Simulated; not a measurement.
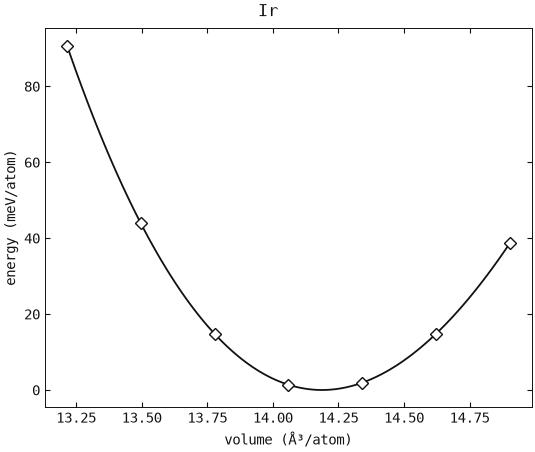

The picture above shows the energy against volume for Ir, space group Fm-3m (No. 225).

Starting cell:
```xyz
1
Lattice="0.0000 1.9156 1.9156 1.9156 0.0000 1.9156 1.9156 1.9156 0.0000" Properties=species:S:1:pos:R:3 pbc="T T T"
Ir    0.0000    0.0000    0.0000
```

Method: plane-wave DFT, no spin polarisation; energies at scaled volumes of the given cell, shape and fractions fixed, counted from the fit's minimum, third-order Birch-Murnaghan fit. Level: r2SCAN.

```
       setting        value
        k mesh     12×12×12
   occupations  Fermi–Dirac
smearing width      0.05 eV
    potentials   built-in PAW
   wave cutoff       500 eV
density cutoff      2000 eV
```

This calculation gives: equilibrium volume 14.19 Å³/atom and bulk modulus 379 GPa.

Now the level changes from r2SCAN to LDA. The second calculation uses wave cutoff 420.0 eV. How do these quantities change?

The equilibrium volume falls from 14.19 to 13.82 Å³/atom (−2.6 %) and the bulk modulus rises from 379 to 406 GPa (+7.1 %).

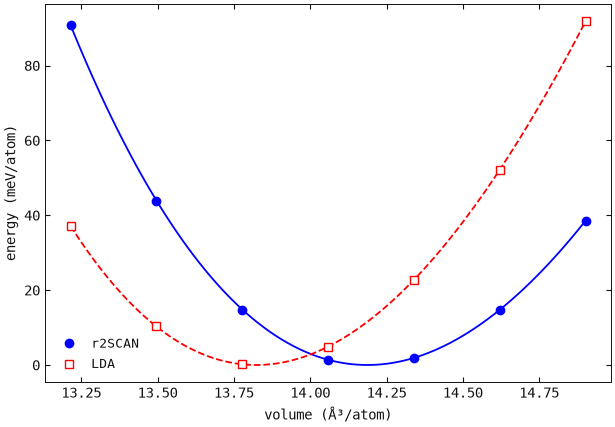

The two results together.

V0 and the bulk modulus come from third-order Birch–Murnaghan fits.

Wall times: LDA single point (7 runs), 0.62 to 0.79 s each; r2SCAN single point (7 runs), 1.1 to 1.8 s each; LDA equation of state, 4.9 s; r2SCAN equation of state, 10 s. They ran on 2 threads of Arm Neoverse V1. This isn't a like-for-like benchmark. The hosts were shared, so the times are rough. The program was a development build.
